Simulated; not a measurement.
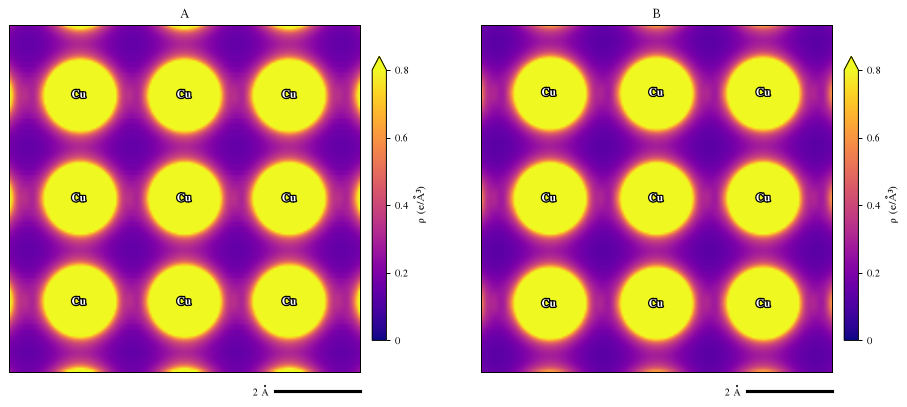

Cu. The valence pseudo-density of two cells that differ in size, on the (11̄0) plane of each (indices in the axes of the calculation cell), at one length scale and on one colour scale: B has 12.7 Å³ an atom and A 12.0.

All numbers below come from Kohn-Sham DFT of a periodic cell, PBEsol, built-in PAW.

Core electrons are frozen (PAW), and the valence fields are smoothed inside the atomic spheres.

The larger cell:

```cif
data_structure
_symmetry_space_group_name_H-M 'P 1'
_symmetry_Int_Tables_number 1
_cell_length_a 4.2404
_cell_length_b 4.2404
_cell_length_c 2.5240
_cell_angle_alpha 90.000
_cell_angle_beta 90.000
_cell_angle_gamma 145.927
_cell_volume 25.43
loop_
_atom_site_label
_atom_site_type_symbol
_atom_site_fract_x
_atom_site_fract_y
_atom_site_fract_z
_atom_site_occupancy
Cu1 Cu 0.86613 0.13387 0.75000 1
Cu2 Cu 0.13387 0.86613 0.25000 1
```

The smaller cell: a = 4.159 Å, b = 4.159 Å, c = 2.475 Å, α = 90.00°, β = 90.00°, γ = 145.93°.

What does the compression do to the bonding and the properties?

From the larger cell to the smaller, the shortest Cu–Cu contact goes from 2.48 to 2.44 Å, and the density at its midpoint from 0.28 to 0.31 e/Å³; the pressure goes from −9 to −1.5 GPa.

Time and hardware: of two timed runs behind this (PBEsol single point; inputs of 2 atoms), the shorter needed 5.5 s of wall time and the longer 6 s, on one thread of Intel Xeon at 2.3 GHz. Launch command: `dft run input.yaml --threads 1 --pin off --max-ram 3584MiB --backend cpu --events-out ev --progress --plain --runs-dir out`. The hosts were shared, and the program was a development build.
